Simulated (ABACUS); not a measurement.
# A series of single points on Tb

System: Tb (Fm-3m, 1 atom in the cell).
Method: Kohn-Sham DFT of a periodic cell, PBE, PseudoDojo NC SR 0.4.1 PBE standard, lanthanides 3+ (f in core), spin-polarised (ABACUS 3.10.1).

The 7 runs differ only in the geometry, by an even scaling of the cell at fixed fractional positions. The structure derives from a Materials Project entry.

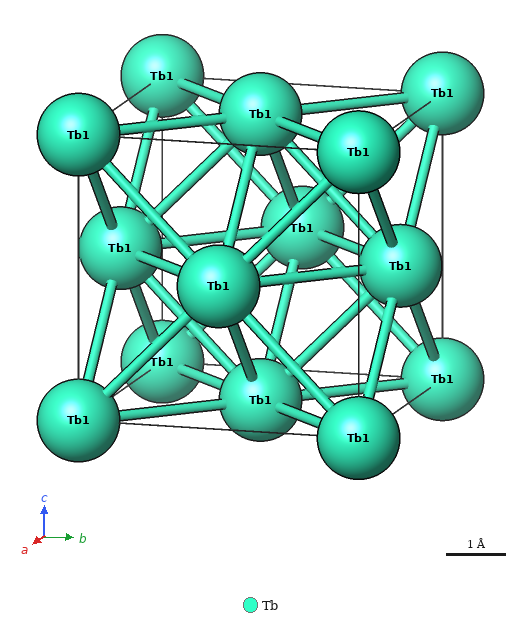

Figure 1. The structure of run 4 (ball-and-stick view of the cell 4 times as large as that of the calculation, set on its symmetry axes, seen slightly off an axis; atoms are numbered from 1 in the order of the input).

### The input of run 4
```
INPUT_PARAMETERS
suffix              Tb
calculation         scf
basis_type          lcao
pseudo_dir          ./
orbital_dir         ./
symmetry            1
dft_functional      pbe
ecutwfc             100
pseudo_rcut         10
nspin               2
nbands              10
ks_solver           genelpa
smearing_method     fd
smearing_sigma      0.00367493
scf_thr             1e-07
scf_nmax            100
mixing_type         broyden
mixing_beta         0.4
cal_force           1
cal_stress          1
out_mul             1
```

### File STRU of run 4
```
ATOMIC_SPECIES
Tb 158.9254 Tb.upf

NUMERICAL_ORBITAL
Tb_confined-atom_8au_3s2p2d1f.orb

LATTICE_CONSTANT
1.8897261246

LATTICE_VECTORS
0.0000000000 2.5199650902 2.5199650902
2.5199650902 0.0000000000 2.5199650902
2.5199650902 2.5199650902 0.0000000000

ATOMIC_POSITIONS
Direct

Tb
0.0
1
0.0000000000 0.0000000000 0.0000000000 1 1 1 mag 0
```

### File KPT of run 4
```
K_POINTS
0
Gamma
9 9 9 0 0 0
```

Command:
```bash
OMP_NUM_THREADS=1 mpirun -np 4 abacus > log
```

Lattice vectors (Å) and fractional positions of run 4:
```
   0.000000    2.519965    2.519965
   2.519965    0.000000    2.519965
   2.519965    2.519965    0.000000
Tb  0.000000  0.000000  0.000000
```

Run 5 differs from it as follows:
```diff
-0.0000000000 2.5199650902 2.5199650902
-2.5199650902 0.0000000000 2.5199650902
-2.5199650902 2.5199650902 0.0000000000
+0.0000000000 2.5366540871 2.5366540871
+2.5366540871 0.0000000000 2.5366540871
+2.5366540871 2.5366540871 0.0000000000
```

### Results, with one run withheld

```tsv
run	volume per atom (Å³)	free energy per atom, from the lowest run given (meV)	pressure (GPa)
1	30.084	9.26	2.15
2	30.724	2.70	1.15
3	31.365	0.00	0.22
4	32.005	0.82	−0.62
5	32.645	?	?
6	33.285	11.86	−2.10
7	33.925	21.56	−2.75
```

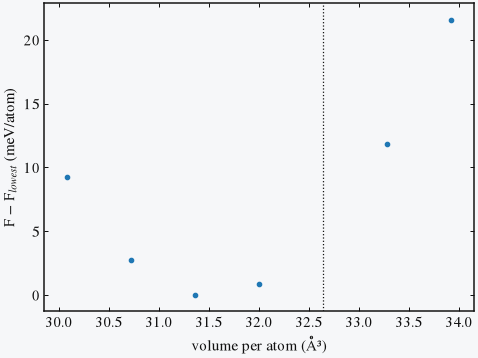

Figure 2. Free energy per atom of the runs given; the dotted line marks run 5.

What should run 5 give?

A cubic polynomial in V^(−2/3) (the Birch–Murnaghan form), fitted to the 6 runs given, misses them by under 0.01 meV per atom. With x = V^(−2/3) − 0.09952 Å⁻², it reads F = 0.31865 − 1277.2 x + 9.4166e+05 x² − 2.942e+06 x³ (meV per atom). At run 5 it gives 4.87 meV per atom, and the run itself gives 4.87. The slope of the fit gives a pressure −dF/dV of −1.39 GPa there, and the run prints −1.39 GPa. The fit has its minimum at 31.528 Å³ per atom, where V d²F/dV² gives 42.4 GPa: the bulk modulus at this level, since symmetry fixes the shape and the positions.

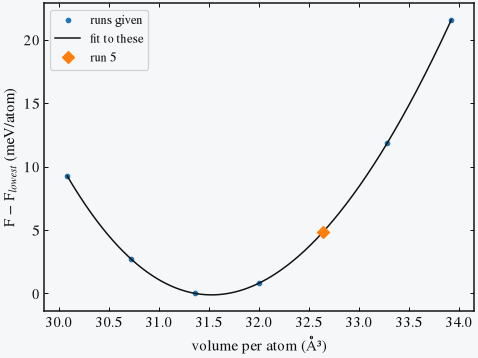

Figure 3. The fit and the withheld run.

### Some lines of the output (run 5)
```
[...]
 E_Fermi        0.7517204572         10.2276815210
 E_Fermi        0.7517742983         10.2284140668
 E_Fermi        0.7517799491         10.2284909503
 E_Fermi        0.7517783307         10.2284689309
 E_Fermi        0.7517783888         10.2284697215
 E_Fermi        0.7517785865         10.2284724109
 E_Fermi        0.7517783974         10.2284698381
 E_Fermi        0.7517783981         10.2284698475
 E_KS(sigma->0) -85.2924418462       -1160.4632054413
 E_Fermi        0.7517784020         10.2284699007
 final etot is -1160.4700577 eV
 EFERMI = 10.228469901 eV
 TOTAL-PRESSURE: -13.933514 KBAR
 !FINAL_ETOT_IS -1160.4700577480107313 eV
```

Notes: Points of doubt noted for this run: f electrons in core; home made orbitals.

Wall-clock times: PBE single point, 12 s; PBE equation of state (6 runs), 11 to 13 s each. They ran on 4 MPI ranks of AMD EPYC 7B13 (Zen 3). Each time covers all that its run computed. The hosts were shared with other jobs.
